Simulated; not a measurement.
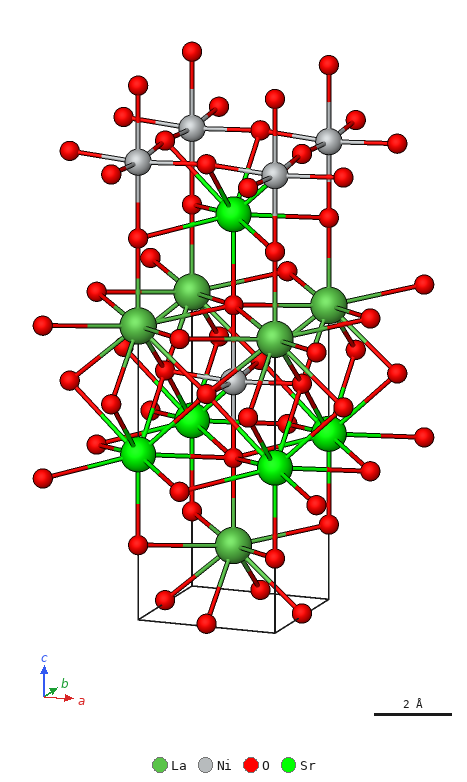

*The structure (ball-and-stick view of the cell 2 times as large as that of the calculation, set on its symmetry axes, seen slightly off an axis; bonded neighbours outside the cell are drawn too). An atom can appear more than once, as a periodic image.*

## Run report: SrLaNiO4, single-point calculation

SrLaNiO4 (I4mm, 7 atoms in the cell), computed with DFT, PBE, plane waves, PAW, Ueff = 3 eV on Ni d, spin-polarised.

The structure derives from a Materials Project entry.

**Input file**
```yaml
crystal:
  lattice:
    - [-1.9308000168, 1.9308000168, 6.2281726398]
    - [1.9308000168, -1.9308000168, 6.2281726398]
    - [1.9308000168, 1.9308000168, -6.2281726398]
  atoms:
    - { symbol: La, position: [0.6395448519, 0.6395448519, 0.0] }
    - { symbol: Ni, position: [0.9959418615, 0.9959418615, 0.0], spin: 1.18 }
    - { symbol: O, position: [0.162483216, 0.162483216, 0.0] }
    - { symbol: O, position: [0.829989758, 0.829989758, 0.0] }
    - { symbol: O, position: [0.5059784172, 0.0059784172, 0.5] }
    - { symbol: O, position: [0.0059784172, 0.5059784172, 0.5] }
    - { symbol: Sr, position: [0.3600854782, 0.3600854782, 0.0] }
basis:
  ecutwfc: "14.7 Ry"
kpoints:
  mp_grid: { grid: [12, 12, 12] }
hamiltonian:
  xc: pbe
  hubbard: { sites: [{ species: Ni, l: d, u_eff: 3.0 }], double_counting: fll }
scf:
  occupations: { method: gaussian, width: 0.05 }
  lower_state_search: "off"
output:
  forces: true
  eigenvalues: true
  stress: true
magnetization:
  spin_polarized: true
```

Run on 8 threads of Arm Neoverse V1, 24 GiB of memory available, shared host.

Run as:
```bash
dft run input.yaml --threads 8 --pin off --max-ram 14336MiB --backend cpu --events-out ev --progress --plain --runs-dir out
```

**The program's output**
```
Warning: basis.ecutwfc = 200.00368890801178 eV is below the records' recommended 420 eV, and the density's cutoff is lower with it unless basis.ecutrho_ratio is high enough to keep the records' density cutoff: compare with a run at a higher cutoff
basis.fft_grid_basis auto: the FFT boxes are laid along the combinations [[1, 0, 1], [0, 1, 1], [0, 0, 1]] of the cell's own vectors, 3.862, 3.862 and 6.800 Å long. The dense box has 18×18×32 points. Along the cell's own vectors, as sized, it would have 32×32×32, 3.16 times as many. Of the 8 symmetry operations that the crystal satisfies within crystal.symmetry.tolerance (time reversal apart; of a slab, those that keep its plane) the dense box along the cell's own vectors carries 8, and the one as laid loses 6 of those. basis.fft_grid_basis: typed keeps the cell's own vectors: state it where this run's energies or levels are differenced outside the engine with another run's, or held beside a run that keeps those vectors.
La: projections on atomic orbitals take those of the free atom [Kr 4d10] 4f0 5s2 5p6 5d1 6s2, of charge +0.00 (hamiltonian.pseudopotentials.projection_atoms); the dataset's partial waves leave at most 1.9e-5 of an orbital's norm unspanned inside its sphere
Ni: projections on atomic orbitals take those of the free atom [Ne] 3s2 3p6 3d8 4s2, of charge +0.00 (hamiltonian.pseudopotentials.projection_atoms); the dataset's partial waves leave at most 1.6e-6 of an orbital's norm unspanned inside its sphere
O: projections on atomic orbitals take those of the free atom [He] 2s2 2p4, of charge +0.00 (hamiltonian.pseudopotentials.projection_atoms); the dataset's partial waves leave at most 1.9e-8 of an orbital's norm unspanned inside its sphere
Sr: projections on atomic orbitals take those of the free atom [Ar 3d10] 4s2 4p6 5s2, of charge +0.00 (hamiltonian.pseudopotentials.projection_atoms); the dataset's partial waves leave at most 2.8e-6 of an orbital's norm unspanned inside its sphere
Engine: dft, aarch64-unknown-linux-gnu
Pseudopotentials: kind: paw
Pseudopotential: La, paw, valence charge 11, recommended cutoff 420 eV (normal), La.paw
Pseudopotential: Ni, paw, valence charge 18, recommended cutoff 420 eV (normal), Ni.paw
Pseudopotential: O, paw, valence charge 6, recommended cutoff 420 eV (normal), O.paw
Pseudopotential: Sr, paw, valence charge 10, recommended cutoff 420 eV (normal), Sr.paw
Functional definition: PBE
  parameter kappa = 0.804
  parameter beta = 0.06672455060314922
  exchange = pbe_x(kappa = kappa, mu = beta*pi^2/3)
  correlation = pbe_c(beta = beta)
Crystal: 7 atoms, lattice volume = 92.874 Å³
Basis set: ecut = 200.00368890801178 eV, 603 PW (Γ), FFT grids on a1+a3, a2+a3, a3, exchange–correlation on 36×36×64 points (8 copies of the dense FFT grid, shifted against one another)
Bands: 40, of which v1, the nominal top of the filled ones, is band 32 counted from 1 (31 counted from 0)
Symmetry: 8 space group operations
Space group: I4mm (ITA 107), of the structure as read, at distance tolerance 4.5e-5 Å
Magnetic group: BNS 107.227 (UNI 887), of the structure as read, at distance tolerance 4.5e-5 Å
k-points: 163 of 1728 (time reversal used)
Non-local potential: La, projectors of the file, l = 0: 3, l = 1: 2, l = 2: 2, l = 3: 3
Non-local potential: Ni, projectors of the file, l = 0: 3, l = 1: 2, l = 2: 3, l = 3: 1
Non-local potential: O, projectors of the file, l = 0: 2, l = 1: 2, l = 2: 1
Non-local potential: Sr, projectors of the file, l = 0: 3, l = 1: 2, l = 2: 2
PAW form: soft (Blöchl's): semilocal exchange-correlation on the pseudo side does not see the compensation charge
PAW one-centre angular grid: La, 590 points (default); XC on 64 Gauss nodes
PAW one-centre angular grid: Ni, 590 points (default); XC on 64 Gauss nodes
PAW one-centre angular grid: O, 110 points (default); XC on 64 Gauss nodes
PAW one-centre angular grid: Sr, 110 points (default); XC on 64 Gauss nodes
Initial density: superposition of atomic densities (chi_scale 0.1, normalization cell, long waves kept (reshape's long-wave potential 0.08 eV rms))
Starting moments: Σ|m| = 1.18 μB on 1 of 7 sites
Initial wavefunctions: pseudopotential atomic-orbital guess
Functional: x = pbe(κ = 0.804, μ = 0.2195149727645171), c = pbe(β = 0.06672455060314922)
SCF iter   1: F=—  HF=-17874.866553 eV  |F-HF|=—  |Δ(HF+E_count)|=         —  Δρ=1.19e-1 (↑1.02e-1 ↓1.19e-1)  dr2=2.71e1  dr2_m=1.37e0  M=0.284 μB ∫|m|=0.378 μB  β_m=0.30  ethr=3.10e-3  ⟨swp⟩=6.3  Hψ=49420  notcnv=0  defer=1
preconditioner: auto → Kerker (q_TF=auto, 2.557 Å⁻¹)  [metal: Δε(μ)=0.006 eV  Ē_g=11.374 eV  σ=0.050 eV  W_gap=0.07  n_scr=32 (ndim 8)  ℏωp=27.5 eV  f_vac=0.000  D(μ)=1.20/eV (n_scr^D=2)]
spin=Collinear: Kerker preconditioning applied to the charge; magnetization (m = ρ↑ − ρ↓) channel mixes plain (no charge-response kernel on spin).
SCF iter   2: F=—  HF=-17869.578468 eV  |F-HF|=—  |Δ(HF+E_count)|=    5.29e0  Δρ=5.76e-2 (↑5.69e-2 ↓5.76e-2)  dr2=4.51e0  dr2_m=5.67e-1  M=0.311 μB ∫|m|=0.456 μB  β_m=0.30  ethr=3.10e-3  ⟨swp⟩=2.4  Hψ=25945  notcnv=0  defer=970
SCF iter   3: F=—  HF=-17868.301576 eV  |F-HF|=—  |Δ(HF+E_count)|=    1.28e0  Δρ=3.63e-2 (↑2.66e-2 ↓3.63e-2)  dr2=1.06e0  dr2_m=3.68e-1  M=0.227 μB ∫|m|=0.422 μB  β_m=0.30  ethr=3.10e-3  ⟨swp⟩=2.7  Hψ=25112  notcnv=0  defer=1003
SCF iter   4: F=—  HF=-17868.280392 eV  |F-HF|=—  |Δ(HF+E_count)|=   2.12e-2  Δρ=2.46e-2 (↑1.90e-2 ↓2.46e-2)  dr2=5.10e-1  dr2_m=2.21e-1  M=0.193 μB ∫|m|=0.403 μB  β_m=0.30  ethr=1.68e-3  ⟨swp⟩=2.0  Hψ=14580  notcnv=0  defer=981
SCF iter   5: F=—  HF=-17868.253421 eV  |F-HF|=—  |Δ(HF+E_count)|=   2.70e-2  Δρ=1.32e-2 (↑1.32e-2 ↓1.29e-2)  dr2=4.03e-2  dr2_m=1.35e-1  M=0.169 μB ∫|m|=0.383 μB  β_m=0.30  ethr=8.09e-4  ⟨swp⟩=2.1  Hψ=20722  notcnv=0  defer=1020
SCF iter   6: F=—  HF=-17868.298828 eV  |F-HF|=—  |Δ(HF+E_count)|=   4.54e-2  Δρ=1.33e-2 (↑1.33e-2 ↓7.54e-3)  dr2=4.42e-2  dr2_m=8.64e-2  M=0.149 μB ∫|m|=0.361 μB  β_m=0.30  ethr=6.40e-5  ⟨swp⟩=2.1  Hψ=20890  notcnv=0  defer=1097
SCF iter   7: F=—  HF=-17868.324370 eV  |F-HF|=—  |Δ(HF+E_count)|=   2.55e-2  Δρ=8.51e-3 (↑8.48e-3 ↓8.51e-3)  dr2=6.21e-3  dr2_m=6.02e-2  M=0.126 μB ∫|m|=0.336 μB  β_m=0.30  ethr=6.40e-5  ⟨swp⟩=2.2  Hψ=17714  notcnv=0  defer=1100
Mixer restart at iter 7: flushing history
spin-set hold released at iteration 7 (site moments contracting): the magnetisation degrees of freedom join the quasi-Newton model from the next iteration; the mixer history was flushed
SCF iter   8: F=—  HF=-17868.336021 eV  |F-HF|=—  |Δ(HF+E_count)|=   1.17e-2  Δρ=7.12e-3 (↑7.12e-3 ↓6.43e-3)  dr2=5.39e-3  dr2_m=3.84e-2  M=0.120 μB ∫|m|=0.316 μB  β_m=0.59  ethr=9.85e-6  ⟨swp⟩=1.0  Hψ=12987  notcnv=0  defer=1095
SCF iter   9: F=—  HF=-17868.355251 eV  |F-HF|=—  |Δ(HF+E_count)|=   1.92e-2  Δρ=4.51e-3 (↑1.12e-3 ↓4.51e-3)  dr2=1.90e-2  dr2_m=2.68e-3  M=0.090 μB ∫|m|=0.230 μB  β_m=0.51  ethr=8.56e-6  ⟨swp⟩=2.0  Hψ=21020  notcnv=0  defer=1086
SCF iter  10: F=—  HF=-17868.353565 eV  |F-HF|=—  |Δ(HF+E_count)|=   1.69e-3  Δρ=1.30e-3 (↑8.83e-4 ↓1.30e-3)  dr2=7.48e-4  dr2_m=9.29e-4  M=0.086 μB ∫|m|=0.214 μB  β_m=0.76  ethr=8.56e-6  ⟨swp⟩=2.1  Hψ=23527  notcnv=0  defer=1055
SCF iter  11: F=—  HF=-17868.355505 eV  |F-HF|=—  |Δ(HF+E_count)|=   1.94e-3  Δρ=1.49e-3 (↑5.27e-4 ↓1.49e-3)  dr2=1.22e-3  dr2_m=7.70e-4  M=0.064 μB ∫|m|=0.167 μB  β_m=0.88  ethr=1.19e-6  ⟨swp⟩=2.0  Hψ=19041  notcnv=0  defer=1052
SCF iter  12: F=—  HF=-17868.357264 eV  |F-HF|=—  |Δ(HF+E_count)|=   1.76e-3  Δρ=1.11e-3 (↑1.00e-3 ↓1.11e-3)  dr2=2.59e-4  dr2_m=8.92e-4  M=0.025 μB ∫|m|=0.105 μB  β_m=0.94  ethr=1.19e-6  ⟨swp⟩=2.0  Hψ=21394  notcnv=0  defer=1051
SCF iter  13: F=—  HF=-17868.358914 eV  |F-HF|=—  |Δ(HF+E_count)|=   1.65e-3  Δρ=6.75e-4 (↑6.56e-4 ↓6.75e-4)  dr2=1.87e-4  dr2_m=3.47e-4  M=0.006 μB ∫|m|=0.056 μB  β_m=0.72  ethr=4.10e-7  ⟨swp⟩=2.0  Hψ=22595  notcnv=0  defer=1045
SCF iter  14: F=—  HF=-17868.359939 eV  |F-HF|=—  |Δ(HF+E_count)|=   1.02e-3  Δρ=4.34e-4 (↑3.78e-4 ↓4.34e-4)  dr2=7.82e-5  dr2_m=1.32e-4  M=-0.001 μB ∫|m|=0.009 μB  β_m=0.96  ethr=2.97e-7  ⟨swp⟩=2.0  Hψ=22806  notcnv=0  defer=1042
SCF iter  15: F=—  HF=-17868.359951 eV  |F-HF|=—  |Δ(HF+E_count)|=   1.23e-5  Δρ=3.25e-4 (↑1.90e-4 ↓3.25e-4)  dr2=6.63e-5  dr2_m=4.12e-5  M=0.002 μB ∫|m|=0.016 μB  β_m=0.80  ethr=1.24e-7  ⟨swp⟩=2.0  Hψ=21561  notcnv=0  defer=1042
SCF iter  16: F=—  HF=-17868.359988 eV  |F-HF|=—  |Δ(HF+E_count)|=   3.71e-5  Δρ=2.08e-4 (↑1.03e-4 ↓2.08e-4)  dr2=7.28e-6  dr2_m=1.97e-5  M=0.001 μB ∫|m|=0.010 μB  β_m=0.80  ethr=1.05e-7  ⟨swp⟩=2.0  Hψ=16174  notcnv=0  defer=1042
SCF iter  17: F=—  HF=-17868.360017 eV  |F-HF|=—  |Δ(HF+E_count)|=   2.91e-5  Δρ=1.91e-5 (↑1.91e-5 ↓1.91e-5)  dr2=1.17e-6  dr2_m=1.88e-7  M=-0.000 μB ∫|m|=0.001 μB  β_m=0.82  ethr=1.16e-8  ⟨swp⟩=2.0  Hψ=22300  notcnv=0  defer=1042
SCF iter  18: F=—  HF=-17868.360017 eV  |F-HF|=—  |Δ(HF+E_count)|=   4.15e-7  Δρ=2.67e-5 (↑2.67e-5 ↓2.03e-5)  dr2=3.77e-7  dr2_m=4.25e-7  M=0.000 μB ∫|m|=0.001 μB  β_m=0.85  ethr=1.86e-9  ⟨swp⟩=2.0  Hψ=20623  notcnv=0  defer=1042
SCF iter  19: F=—  HF=-17868.360017 eV  |F-HF|=—  |Δ(HF+E_count)|=   3.56e-7  Δρ=2.62e-5 (↑7.25e-6 ↓2.62e-5)  dr2=4.45e-7  dr2_m=1.78e-7  M=0.000 μB ∫|m|=0.001 μB  β_m=0.71  ethr=5.99e-10  ⟨swp⟩=2.0  Hψ=18931  notcnv=0  defer=1042
iter 20 did not close the SCF: its close was put off for a magnetic moment that had not settled (scf_convergence_deferred on its scf_iter line)
SCF iter  20: F=-17868.360017 eV  HF=-17868.360017 eV  |F-HF|=4.18e-8  |Δ(HF+E_count)|=   1.46e-7  Δρ=3.92e-6 (↑2.65e-6 ↓3.92e-6)  dr2=5.14e-8  dr2_m=6.33e-10  M=-0.000 μB ∫|m|=0.000 μB  β_m=0.84  ethr=1.59e-10  ⟨swp⟩=8.6  Hψ=58897  notcnv=0
iter 21 did not close the SCF: its close was put off for a magnetic moment that had not settled (scf_convergence_deferred on its scf_iter line)
SCF iter  21: F=-17868.360017 eV  HF=-17868.360017 eV  |F-HF|=1.11e-8  |Δ(HF+E_count)|=   6.96e-9  Δρ=1.38e-6 (↑1.34e-6 ↓1.38e-6)  dr2=1.32e-8  dr2_m=1.27e-10  M=-0.000 μB ∫|m|=0.000 μB  β_m=0.92  ethr=8.16e-11  ⟨swp⟩=1.1  Hψ=31416  notcnv=0
SCF iter  22: F=-17868.360017 eV  HF=-17868.360017 eV  |F-HF|=3.07e-9  |Δ(HF+E_count)|=   2.03e-9  Δρ=9.65e-7 (↑9.65e-7 ↓9.11e-7)  dr2=3.79e-9  dr2_m=1.06e-11  M=-0.000 μB ∫|m|=0.000 μB  ethr=2.10e-11  ⟨swp⟩=1.0  Hψ=31204  notcnv=0
WARN: the starting moments were not kept: the SCF closed with an absolute magnetisation of 6.3e-6 μB, where they sum to 1.18 μB in size (1 site). That is at most 0.1 of that sum. Measured as dr2_m measures the in/out step, that magnetisation stands 3.5e-11 eV from none, at or under the dr2_threshold of 1.0e-7 eV: it is no larger than a step whose dr2_m would equal this threshold. The system may hold no moment; this SCF shows only that its start led to no more than that. To try another start: raise the starting moments (crystal.atoms[].spin, magnetization.per_species, magnetization.initial_magnetization, or on a non-collinear deck that types none of these the spinor_matrix: blocks that start its atoms; where the total moment is fixed, keep their sum and leave initial_magnetization as it is; typed ones take the place of any that the run laid by itself, positive ones on a crystal's lanthanoids without a Hubbard term where scf.initial_density.shell_occupations: [] is typed) or, if the notice of its spin-set hold's release reads "site moments contracting" or "site moments show no strong build", lengthen the hold (scf.mixing.spin_hold: { on: { confirm: 4 } }). Each may lead to a state that holds a moment. A second SCF, from the converged charge density, with the starting moments and any scf.initial_density.shell_occupations laid on it anew, would have followed, and was not run: the deck does not ask for one (magnetization.retry_lost_moments is false, the default). To let it run, set magnetization.retry_lost_moments: true and run the deck again, where that key's refused combinations let it; where memory then withholds it, that run's warning says so.
SCF 1 converged in 22 iterations: F = -17868.360017 eV  dr2 = 3.79e-9
  greatest PAW one-centre occupation: 1.038 electrons in one spin orbital (limit 2), on the Ni atom at site 1 (counted from 0), in its partial waves of l = 1
```

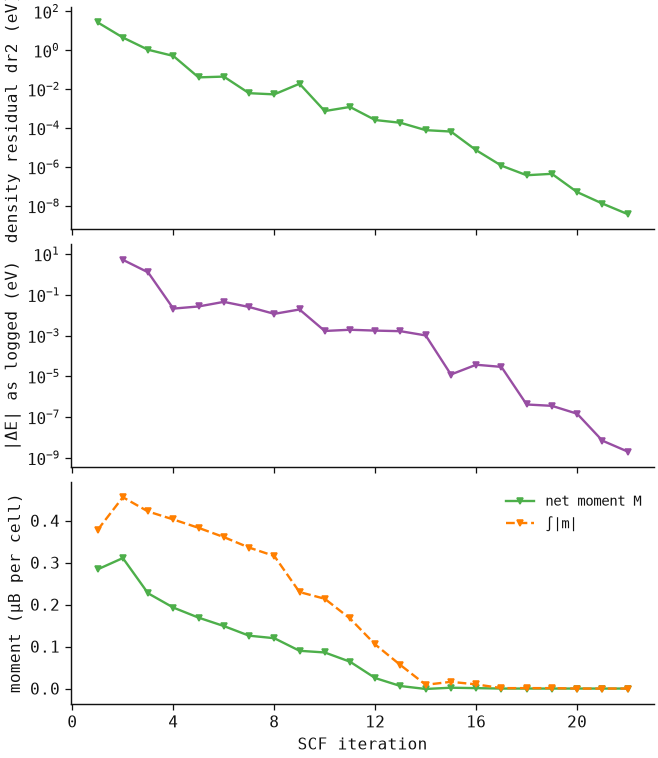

*Convergence of the self-consistent field: density residual dr2, size of the energy change and magnetic moment against the SCF iteration.*

The residual comes down, with one marked jump up, by a factor of about 4, at step 9. The net moment goes from 0.3 to 0.0 μB per cell, and ∫|m| falls to zero.

```
SCF converged after 22 iterations
Magnetization: -0.0000 μB (31.5000 up, 31.5000 down)
Absolute magnetization: 0.0000 μB (∫|ρ↑−ρ↓|, with the PAW one-centre terms)
Spin contamination: 0.0000 ħ² per cell (⟨S²⟩ above its minimum at these occupations)
Per-site moments (μB) at R_I (Å): [(-1.81268505999134e-8, 0.9785520966880723), (-1.6054947072778455e-7, 0.7981228410473578), (2.0613680835270278e-7, 0.8557298536810097), (1.613162162602832e-7, 0.8527021391921652), (-9.189243954760126e-8, 0.7981228410473578), (-9.18924402620478e-8, 0.7981228410473578), (-1.7893979000266165e-8, 1.0153283274722162)]
Free energy (F): -17868.360017 eV
Harris-Foulkes:  -17868.360017 eV  (|F-HF|=3.07e-9)
Internal energy: -17868.359798 eV  (E = F + TS)
E sigma→0 (E₀):  -17868.359908 eV
Entropy (-TS):   -0.000220 eV (-0.031 meV/atom)
Fermi energy:    11.211197 eV
--- Per-component energies (eV) ---
  E_band       = -449.854988
  E_kinetic    = 1500.554222
  E_local      = -7636.265917  (includes V_loc(G=0)·N_el)
  E_nonlocal   = 1100.602880
  E_hartree    = 3131.778968
  E_xc         = -715.140941
  E_vxc        = -824.924742  (∫ρ·V_xc dr)
  E_hubbard    = 1.488906  (on-site DFT+U / exact-exchange correction)
  E_vhub       = -9.765071  (the Hubbard potential's part of the band-sum identity)
  E_paw        = -10391.953425  (= ΣΔE_a)
  E_vpaw       = -843.730211  (= ΣTr[D̂ρ^β])
  E_aug_tail   = 0.114927  (compensation charges beyond the density's cutoff)
  E_ewald      = -4859.539419
  E_smearing   = -0.000220  (= −TS)
  E_closure    = 0.000000  (closes the sum)
  Σ components = -17868.360017   (vs F -17868.360017, Δ=0.00e0)
--- Forces (eV/Å), atoms counted from 1 ---
  atom   1  La     0.00000000     0.00000000     0.29362527
  atom   2  Ni     0.00000000     0.00000000     0.01906900
  atom   3  O     -0.00000000     0.00000000    -0.74769649
  atom   4  O      0.00000000     0.00000000     0.46926070
  atom   5  O      0.00000000    -0.00000000     0.06552234
  atom   6  O      0.00000000    -0.00000000     0.06552234
  atom   7  Sr    -0.00000000    -0.00000000    -0.16509330
  max |Σ_I F_I| component: 2.10e-4 eV/Å
--- Stress (GPa, compression-positive) ---
       15.113519      -0.000000       0.000000
       -0.000000      15.113519      -0.000000
        0.000000      -0.000000      -6.168726
  P = ⅓ Tr σ = 8.0194 GPa (80.194 kbar)
--- Band table (eV; the first three rows and the last of 326) ---
  k-point 0 ↑: bands = ["-94.4393", "-53.9870", "-53.9870", "-53.9638", "-22.1899", "-20.1873", "-8.6146", "-7.2560", "-7.2170", "-6.9906", "-4.1140", "-4.1140", "-3.8667", "-3.6848", "-3.6848", "-3.0312", "6.4438", "6.4438", "6.8180", "7.2271", "7.6945", "7.6945", "7.7864", "8.2424", "9.1125", "9.1125", "9.4241", "9.5028", "9.5028", "9.8081", "9.9114", "9.9114", "10.7838", "14.2998", "14.7636", "15.7969", "15.8171", "16.2001", "16.2081", "16.2081"]
  k-point 1 ↑: bands = ["-94.4205", "-53.9376", "-53.9154", "-53.8604", "-22.1847", "-20.1660", "-8.5561", "-7.2990", "-7.2530", "-7.0163", "-4.1216", "-4.0632", "-3.8690", "-3.6786", "-3.6031", "-3.0457", "6.2876", "6.4824", "6.7591", "7.2371", "7.6369", "7.6781", "7.9387", "8.5099", "9.0952", "9.1209", "9.3007", "9.5130", "9.6054", "9.6311", "10.0937", "10.6987", "11.1087", "14.4623", "15.1382", "15.9087", "15.9948", "16.2678", "16.2967", "16.3140"]
  k-point 2 ↑: bands = ["-94.4442", "-54.0276", "-54.0119", "-53.9417", "-22.1780", "-20.1568", "-8.4503", "-7.4491", "-7.3350", "-7.1041", "-4.1788", "-4.0102", "-3.8906", "-3.6759", "-3.4939", "-3.0963", "5.7609", "6.2270", "6.4613", "7.0364", "7.1769", "7.3264", "7.9475", "8.5810", "8.6703", "9.0100", "9.1687", "9.1836", "9.3028", "9.4606", "10.1463", "11.3423", "11.4235", "14.6586", "15.6096", "15.8153", "15.9421", "16.0718", "16.1093", "16.1804"]
  k-point 162 ↓: bands = ["-94.4296", "-53.9797", "-53.9262", "-53.9262", "-22.1875", "-20.1856", "-8.6801", "-7.2746", "-7.1502", "-6.7781", "-4.1477", "-4.1477", "-4.0072", "-3.6343", "-3.6343", "-3.1324", "6.4226", "6.4226", "6.9665", "7.6016", "7.6319", "7.6319", "7.8535", "8.1772", "8.8489", "8.8489", "9.0152", "9.6606", "9.8360", "9.8360", "10.1825", "10.1825", "11.1976", "13.6009", "15.2943", "15.5516", "15.9404", "16.0682", "16.0682", "16.3643"]
Occupation matrices written to [file]
```

**Key numbers**

```tsv
quantity	value
outcome	converged
space group (tolerance 0.01 Å)	I4mm (107)
electrons treated	63
free energy	−17868.3600 eV
Fermi energy	11.211 eV
gap on the k-point mesh	none (metallic)
net moment of the cell	0.00 μB
integrated absolute moment	0.00 μB
pressure	8.02 GPa
largest force (length of the vector)	0.748 eV/Å
wall time	16 s (CPU time 2 min)
peak memory	0.83 GiB
```

Settings noted for this run: basis.ecutwfc set to 14.7 Ry (from 420); hamiltonian.hubbard set to {"sites": [{"species": "Ni", "l": "d", "u_eff": 3.0}], "double_counting": "fll"}. These settings are looser than, or depart from, a standard set-up, so the numbers are not reference values for this system. The program warns: the cutoff is below the recommended one; starting moments were lost or changed.
